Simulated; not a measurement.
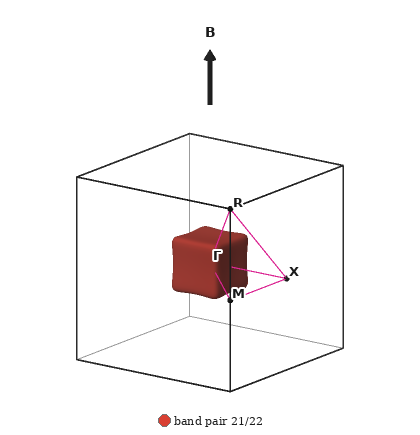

A band of MgTl in space group Pm-3m with a closed pocket at the Fermi level (other bands may have more); the arrow B points along ⟨100⟩. One band is drawn. The brighter face of a sheet looks towards empty states. Conventional cell: a = 3.63 Å, b = 3.63 Å, c = 3.63 Å, α = 90.00°, β = 90.00°, γ = 90.00°.

Theory: DFT LDA, spin-orbit coupling, plane waves, PAW; levels and slopes on a dense k mesh at the converged density. Non-magnetic. With an inversion centre and no moment every band is doubly degenerate; a pair is shown and named once. k mesh for the levels: 28×28×28. The geometry was not relaxed.

Estimate the largest cross-section normal to ⟨100⟩, and the quantum-oscillation frequency for a field along ⟨100⟩, of the pocket of band pair 21/22 at Γ.

The hole pocket of band pair 21/22 at Γ: about 0.27 Å⁻², so F = ħA/2πe ≈ 2.9 kT; it holds 0.053 holes per cell.

Necks and pockets thinner than about two mesh steps aren't resolved, so separate pockets may in truth be joined.

Time and hardware: the run behind this (2 atoms in its input) took 4.2 min on one thread of Arm Neoverse V1, with a peak memory of 1.1 GiB. The command was `dft run input.yaml --threads 1 --pin off --max-ram 3072MiB --backend cpu --events-out ev --progress --plain --runs-dir out`. The host was shared, and the program was a development build.
